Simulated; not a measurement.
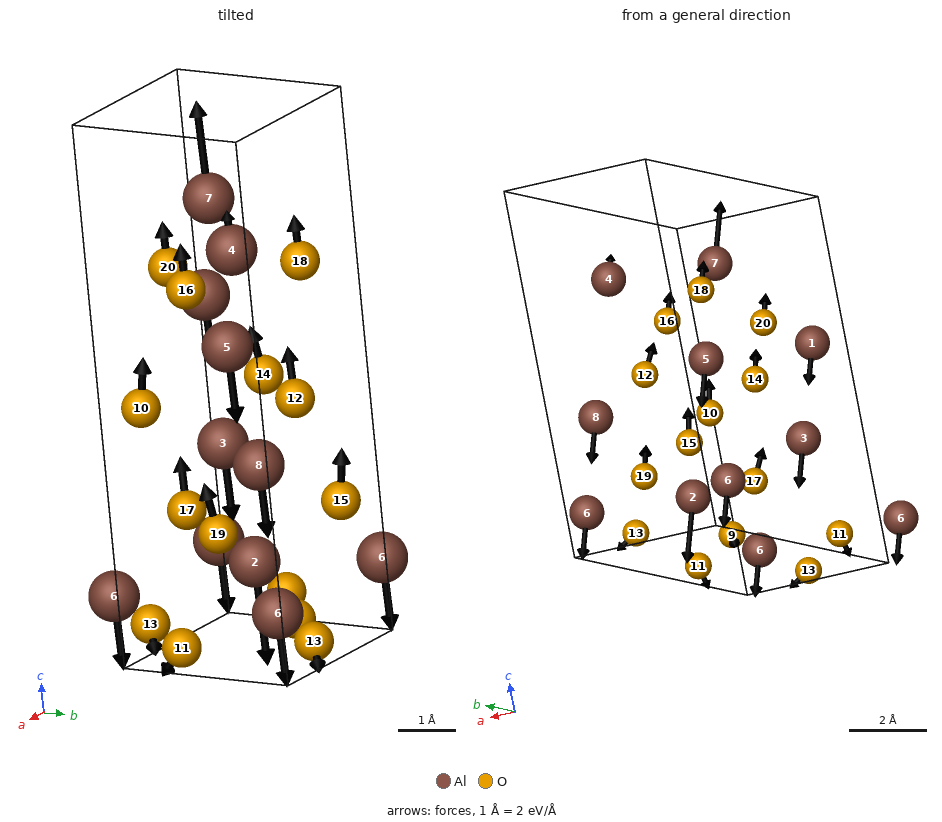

Spheres-only drawing of the structure, looking slightly off an axis and from a general direction. The simulation cell is drawn as a box. The arrows are the computed forces on the atoms.

System: Al$_{2}$O$_{3}$. Results below were computed with DFT PBE, scalar-relativistic, plane waves, PAW; the settings were a kinetic-energy cutoff of 420 eV, k-point mesh 6×6×3, Gaussian smearing of 0.05 eV, no spin polarisation.

Is this an equilibrium geometry?

No. The atoms still feel forces of up to about 2.9 eV/Å, far above a usual threshold of 0.01 to 0.03 eV/Å.

Provenance: a structure as deposited in the Crystallography Open Database. The crystal was then opened or pressed together across a cut. It was run through an electronic-structure code as a DFT input.

Cost: a run of the PBE single point behind this (20 atoms in its input) took 44 s (wall time) on 2 threads of AMD EPYC 7R43 (Zen 3), with a peak memory of 0.89 GiB. The host was shared with other jobs. The program was a development build.
